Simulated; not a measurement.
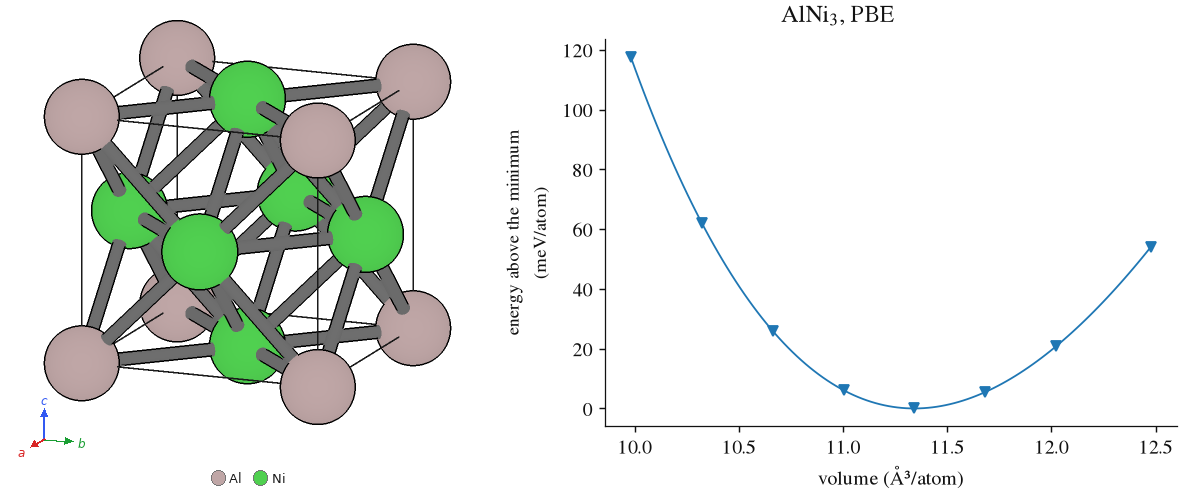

The figure shows the energy above the minimum against volume for AlNi₃, space group Pm-3m (No. 221). The conventional cell is drawn beside the plot.

Structure:
```cif
data_structure
_symmetry_space_group_name_H-M 'P 1'
_symmetry_Int_Tables_number 1
_cell_length_a 3.5667
_cell_length_b 3.5667
_cell_length_c 3.5667
_cell_angle_alpha 90.000
_cell_angle_beta 90.000
_cell_angle_gamma 90.000
_cell_volume 45.37
loop_
_atom_site_label
_atom_site_type_symbol
_atom_site_fract_x
_atom_site_fract_y
_atom_site_fract_z
_atom_site_occupancy
Al1 Al 0.00000 0.00000 0.00000 1
Ni1 Ni 0.00000 0.50000 0.50000 1
Ni2 Ni 0.50000 0.00000 0.50000 1
Ni3 Ni 0.50000 0.50000 0.00000 1
```

How it was computed, with an electronic-structure code: third-order Birch-Murnaghan fit to density functional energies at scaled volumes of the given relaxed cell, shape and atoms relaxed at each volume (as far as symmetry leaves them free); energies count from the fitted minimum; plane waves with PAW datasets, Γ-centred k mesh. Level: PBE, collinear spin.

wave cutoff 420 eV; k mesh 12×12×12; occupations Gaussian; smearing width 0.1 eV.

From this curve and the settings, what does the calculation give for the pressure and largest moment at the same points?

The pressure falls from 31.16 GPa at volume 9.982 Å³/atom to −13.91 GPa at 12.477 Å³/atom, and changes sign near 11.34 Å³/atom. The largest moment rises from 0.24 μB at volume 9.982 Å³/atom to 0.29 μB at 12.477 Å³/atom.

```
volume (Å³/atom)  pressure (GPa)  largest moment (μB)
           9.982           31.16                 0.24
          10.322           21.30                 0.25
          10.663           12.98                 0.26
          11.003            5.95                 0.27
          11.343            0.00                 0.28
          11.683           -5.02                 0.28
          12.024           -9.27                 0.29
          12.477          -13.91                 0.29
```

Wall-clock times with 4 atoms in the input, where recorded: PBE single point (7 runs), 24 to 35 s each; PBE cell relaxation, 1.7 min. They ran on one thread of Arm Neoverse V1. Launch command: `dft run input.yaml --threads 1 --pin off --max-ram 2560MiB --backend cpu --events-out ev --progress --plain --runs-dir out`. Each time covers all that its run computed. The hosts were shared, and the program was a development build.
